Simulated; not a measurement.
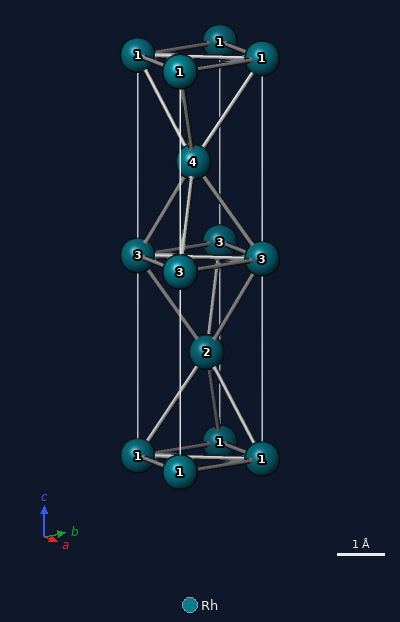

Fig. 1: The structure (ball-and-stick view of the cell of the calculation, seen slightly off an axis; atoms are numbered from 1 in the order of the input). An atom can appear more than once, as a periodic image.

Run report: Rh, single-point calculation

System: Rh (4 atoms in the cell).
Method: DFT LDA, scalar-relativistic, plane waves, PAW, PAW set soft_1, no spin polarisation.

The structure derives from a Materials Project entry. Figures and captions count atoms from 1; the log counts them from 0 in places.

The program's output:
```
Warning: [file] the record states the generating functional pbe (its physics header spells it `PBE`), which answers neither for hamiltonian.xc's functional nor for the lda family's — results may be inconsistent (PPs are generated against a specific XC)
Engine: dft, aarch64-unknown-linux-gnu
Pseudopotentials: kind: paw
Pseudopotential: Rh, paw, valence charge 17, recommended cutoff 420 eV (normal), [file]
Functional definition: SPW92
  exchange = slater_x
  correlation = pw_c
Crystal: 4 atoms, lattice volume = 55.139 Å³
Basis set: ecut = 420 eV, 1079 PW (Γ)
Bands: 41, of which v1, the nominal top of the filled ones, is band 34 counted from 1 (33 counted from 0)
Symmetry: 24 space group operations
Space group: P63/mmc (ITA 194), of the structure as read, at distance tolerance 3.8e-5 Å
k-points: 148 of 1944
Non-local potential: Rh, projectors of the file, l = 0: 3, l = 1: 2, l = 2: 2, l = 3: 1
PAW form: soft (Blöchl's): semilocal exchange-correlation on the pseudo side does not see the compensation charge
PAW frozen core: Rh, regenerated for the run's functional, and the local potential with it (the file was generated under x = pbe(κ = 0.804, μ = 0.2195149727645171), c = pbe(β = 0.06672455060314922))
PAW one-centre angular grid: Rh, 590 points (default); XC on 64 Gauss nodes
Initial density: superposition of atomic densities (chi_scale 0.1, normalization cell)
Initial wavefunctions: pseudopotential atomic-orbital guess
Functional: x = slater, c = lda
SCF iter   1: F=—  HF=-25117.103145 eV  |F-HF|=—  |Δ(HF+E_count)|=         —  Δρ=1.22e-1  dr2=7.71e0  ethr=3.10e-3  ⟨swp⟩=5.1  Hψ=19006  notcnv=0
preconditioner: auto → Kerker (q_TF=auto, 2.825 Å⁻¹)  [metal: Δε(μ)=0.014 eV  Ē_g=6.658 eV  σ=0.150 eV  W_gap=0.05  n_scr=24 (ndim 8)  ℏωp=30.0 eV  f_vac=0.000  D(μ)=4.76/eV (n_scr^D=64)]
SCF iter   2: F=—  HF=-25115.071974 eV  |F-HF|=—  |Δ(HF+E_count)|=    2.03e0  Δρ=5.51e-2  dr2=1.52e0  ethr=3.10e-3  ⟨swp⟩=2.0  Hψ=10783  notcnv=0  defer=93
SCF iter   3: F=—  HF=-25114.608581 eV  |F-HF|=—  |Δ(HF+E_count)|=   4.63e-1  Δρ=1.03e-2  dr2=2.66e-2  ethr=2.24e-3  ⟨swp⟩=2.0  Hψ=9485  notcnv=0  defer=93
SCF iter   4: F=—  HF=-25114.606060 eV  |F-HF|=—  |Δ(HF+E_count)|=   2.52e-3  Δρ=1.17e-3  dr2=6.11e-4  ethr=3.91e-5  ⟨swp⟩=2.2  Hψ=11164  notcnv=0  defer=78
SCF iter   5: F=—  HF=-25114.605973 eV  |F-HF|=—  |Δ(HF+E_count)|=   8.72e-5  Δρ=3.04e-4  dr2=3.20e-5  ethr=8.99e-7  ⟨swp⟩=2.0  Hψ=8655  notcnv=0  defer=78
SCF iter   6: F=—  HF=-25114.605965 eV  |F-HF|=—  |Δ(HF+E_count)|=   7.80e-6  Δρ=6.07e-5  dr2=1.52e-6  ethr=4.71e-8  ⟨swp⟩=2.4  Hψ=10242  notcnv=0  defer=78
SCF iter   7: F=—  HF=-25114.605965 eV  |F-HF|=—  |Δ(HF+E_count)|=   2.38e-7  Δρ=1.66e-5  dr2=1.10e-7  ethr=1.47e-10  ⟨swp⟩=10.8  Hψ=39201  notcnv=0
SCF iter   8: F=-25114.605965 eV  HF=-25114.605965 eV  |F-HF|=4.34e-9  |Δ(HF+E_count)|=   1.74e-8  Δρ=3.84e-6  dr2=6.20e-9  ethr=1.47e-10  ⟨swp⟩=6.4  Hψ=30376  notcnv=0
SCF 1 converged in 8 iterations: F = -25114.605965 eV  dr2 = 6.20e-9
  greatest PAW one-centre occupation: 0.998 electrons in one spin orbital (limit 2), on the Rh atom at site 2 (counted from 0), in its partial waves of l = 0
```

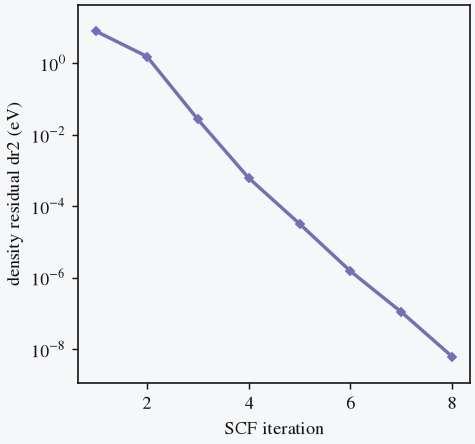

Fig. 2: Convergence of the self-consistent field: density residual dr2 against the SCF iteration. The residual falls at every step.

```
SCF converged after 8 iterations
Free energy (F): -25114.605965 eV
Harris-Foulkes:  -25114.605965 eV  (|F-HF|=4.34e-9)
Internal energy: -25114.541959 eV  (E = F + TS)
E sigma→0 (E₀):  -25114.573962 eV
Entropy (-TS):   -0.064005 eV (-16.001 meV/atom)
Fermi energy:    22.048976 eV
--- Per-component energies (eV) ---
  E_band       = -363.000016
  E_kinetic    = 2148.796064
  E_local      = -5918.761141  (includes V_loc(G=0)·N_el)
  E_nonlocal   = 1215.871793
  E_hartree    = 2185.156357
  E_xc         = -802.745721
  E_vxc        = -1011.502044  (∫ρ·V_xc dr)
  E_paw        = -13920.400205  (= ΣΔE_a)
  E_vpaw       = -1167.712380  (= ΣTr[D̂ρ^β])
  E_aug_tail   = 0.000080  (compensation charges beyond the density's cutoff)
  E_ewald      = -10024.949113
  E_core_change = 2.489928  (= ΣΔE_core)
  E_smearing   = -0.064005  (= −TS)
  E_closure    = 0.000000  (closes the sum)
  Σ components = -25114.605965   (vs F -25114.605965, Δ=0.00e0)
--- Forces (eV/Å), atoms counted from 1 ---
  atom   1  Rh     0.00000000    -0.00000000     0.00000000
  atom   2  Rh    -0.00000000     0.00000000     0.00000000
  atom   3  Rh     0.00000000    -0.00000000     0.00000000
  atom   4  Rh     0.00000000    -0.00000000     0.00000000
  max |Σ_I F_I| component: 4.63e-18 eV/Å
--- Stress (GPa, compression-positive) ---
      -13.212624       0.000000      -0.000000
        0.000000     -13.212624      -0.000000
       -0.000000      -0.000000      -6.875577
  P = ⅓ Tr σ = -11.1003 GPa (-111.003 kbar)
--- Band table (eV; the first three rows and the last of 148) ---
  k-point 0: bands = ["-56.7108", "-56.6579", "-56.6401", "-56.5865", "-25.0028", "-24.6241", "-24.6212", "-24.3474", "-24.3474", "-24.3020", "-24.3020", "-24.2764", "-24.2764", "-24.2304", "-24.2304", "-24.2298", "13.9873", "15.8332", "15.8558", "15.8638", "18.8144", "18.8144", "18.8342", "18.8342", "18.8694", "18.9094", "19.0817", "19.2952", "19.2952", "19.4018", "19.4018", "20.5227", "20.5227", "21.1042", "21.1042", "21.6971", "21.6971", "22.4999", "22.4999", "22.9092", "30.8282"]
  k-point 1: bands = ["-56.7088", "-56.6672", "-56.6308", "-56.5886", "-24.9901", "-24.7222", "-24.5222", "-24.3456", "-24.3456", "-24.3087", "-24.3087", "-24.2696", "-24.2696", "-24.2434", "-24.2323", "-24.2323", "14.0599", "15.4809", "15.8836", "16.0340", "18.7027", "18.8370", "18.8370", "18.8621", "18.8621", "19.0483", "19.2524", "19.2524", "19.3542", "19.3542", "19.3697", "20.5766", "20.5766", "21.0788", "21.0788", "21.7556", "21.7556", "22.4510", "22.4510", "22.6246", "31.1914"]
  k-point 2: bands = ["-56.7028", "-56.6809", "-56.6169", "-56.5948", "-24.9526", "-24.8142", "-24.4279", "-24.3401", "-24.3401", "-24.3204", "-24.3204", "-24.2832", "-24.2578", "-24.2578", "-24.2379", "-24.2379", "14.2727", "15.0339", "15.9379", "16.0628", "18.7213", "18.9009", "18.9009", "18.9377", "18.9377", "18.9563", "19.1552", "19.1552", "19.2377", "19.2377", "20.1144", "20.7083", "20.7083", "20.9961", "20.9961", "21.9089", "21.9136", "21.9136", "22.3144", "22.3144", "32.1405"]
  k-point 147: bands = ["-56.5806", "-56.5806", "-56.5630", "-56.5630", "-24.7954", "-24.7954", "-24.7758", "-24.7758", "-24.6424", "-24.6424", "-24.6395", "-24.6395", "-24.4302", "-24.4302", "-24.4122", "-24.4122", "16.7870", "16.7870", "17.3733", "17.3733", "17.7189", "17.7189", "17.9434", "17.9434", "18.8515", "18.8515", "18.8717", "18.8717", "20.3165", "20.3165", "21.0353", "21.0353", "22.1803", "22.1803", "22.4396", "22.4396", "28.7426", "28.7426", "28.8639", "28.8639", "29.6078"]
```

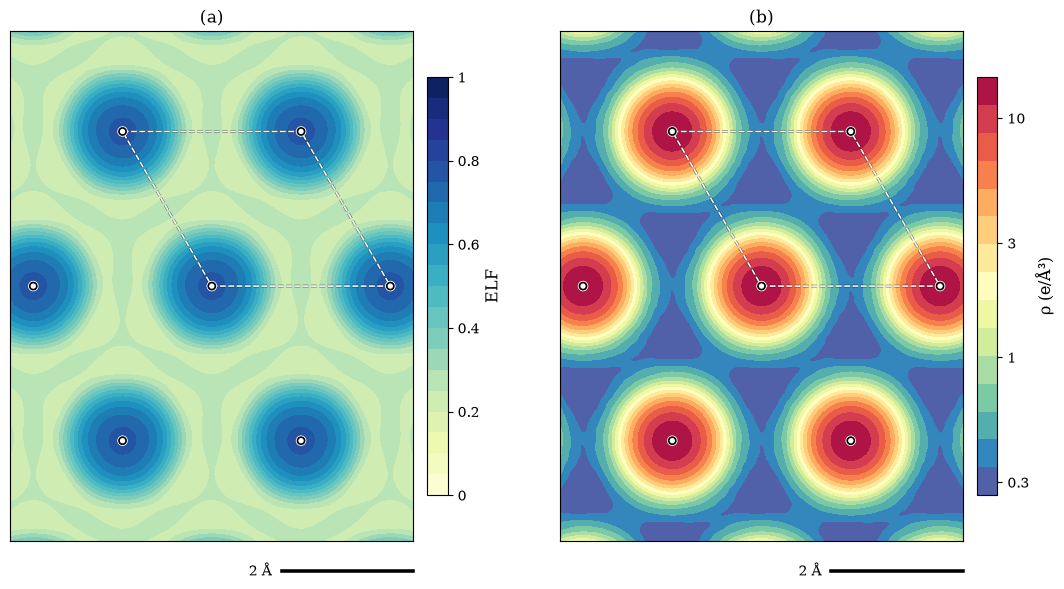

Fig. 3: (a) ELF; (b) valence charge density (pseudo) on the (001) plane of the conventional cell. Circles mark the nuclei in the plane (Rh). The section cuts through Rh sites. Away from the nuclei the density in this plane falls to 0.26 e/Å³ at its lowest. The strong features right at Rh lie inside the PAW spheres (semicore, d or f shells) and say nothing about bonding. In a PAW calculation such maps are meaningful between the atoms, not at the nuclei.

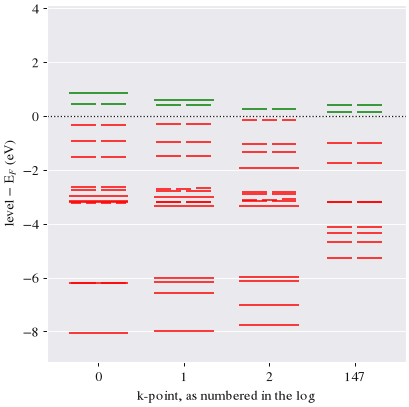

Fig. 4: Kohn–Sham levels near the Fermi level (dotted) at the few k-points that the log prints; levels within 0.02 eV of each other stand side by side. The system is metallic on the full mesh.

The run was set up as follows.

Input:
```yaml
crystal:
  lattice:
    - [2.7104, 0.0, 0.0]
    - [-1.3552, 2.3472752544, 0.0]
    - [0.0, 0.0, 8.6668814394]
  atoms:
    - { symbol: Rh, position: [0.0, 0.0, 0.0] }
    - { symbol: Rh, position: [0.3333333333, 0.6666666667, 0.25] }
    - { symbol: Rh, position: [0.0, 0.0, 0.5] }
    - { symbol: Rh, position: [0.6666666667, 0.3333333333, 0.75] }
basis:
  ecutwfc: 420
kpoints:
  mp_grid: { grid: [18, 18, 6] }
hamiltonian:
  xc: lda
  pseudopotentials: { kind: paw, paw: { folder: soft_1 } }
scf:
  occupations: { method: gaussian, width: 0.15 }
output:
  forces: true
  stress: true
  eigenvalues: true
  write_density: true
  write_potential: true
  elf: true
  volumetric_format: npy
```

Run as:
```bash
dft run input.yaml --threads 2 --pin off --max-ram 4096MiB --backend cpu --events-out ev --progress --plain --runs-dir out
```

Key numbers:

| quantity | value |
| --- | --- |
| outcome | converged |
| space group (tolerance 0.01 Å) | P6₃/mmc (194) |
| electrons treated | 68 |
| free energy | −25114.6060 eV |
| Fermi energy | 22.049 eV |
| gap on the k-point mesh | none (metallic) |
| pressure | −11.10 GPa |
| largest force (length of the vector) | under 0.001 eV/Å |
| hardware | 2 threads of Arm Neoverse N1, 98 GiB of memory available, shared host |
| wall time | 21 s (CPU time 41 s) |
| peak memory | 0.47 GiB |

Warnings of the run: the PAW datasets were made with another functional. The cell is under a tension of 11.1 GPa at this level, so it is not at its volume of zero pressure.
